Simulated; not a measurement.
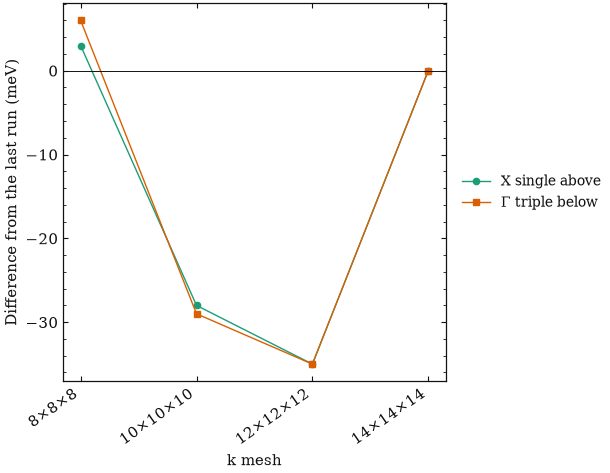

Levels of rocksalt YS, space group Fm-3m, 2 atoms in the primitive cell (cubic a = 5.487 Å), a metal, as the k mesh is raised at fixed smearing. Each is counted from the Fermi level of its run and named by k point, degeneracy (spin aside) and its side in the last run. Method: PBE, built-in PAW, no spin polarisation, no spin-orbit coupling, 420 eV cutoff, Methfessel-Paxton smearing of 0.1 eV.

Q: How do these levels converge with the mesh?

A: They move together: their mean lies up to 35 meV from that of the last run, and each level follows the mean within 2 meV. So it is mostly the Fermi level that moves: it is fixed by counting states on the mesh. The last step, from 12×12×12 to 14×14×14, still moves them by up to 35 meV.

| k mesh | X single above (eV) | Γ triple below (eV) |
| --- | --- | --- |
| 8×8×8 | 1.890 | −0.180 |
| 10×10×10 | 1.859 | −0.215 |
| 12×12×12 | 1.852 | −0.221 |
| 14×14×14 | 1.887 | −0.186 |

Cost: 4 timed runs behind this took 0.34 to 0.79 s of wall time each, on 2 threads of Intel Xeon 6975P-C (Granite Rapids). Launch command: `dft run input.yaml --threads 2 --pin off --max-ram 5632MiB --backend cpu --events-out ev --progress --plain --runs-dir out`. The hosts were shared, and the program was a development build.
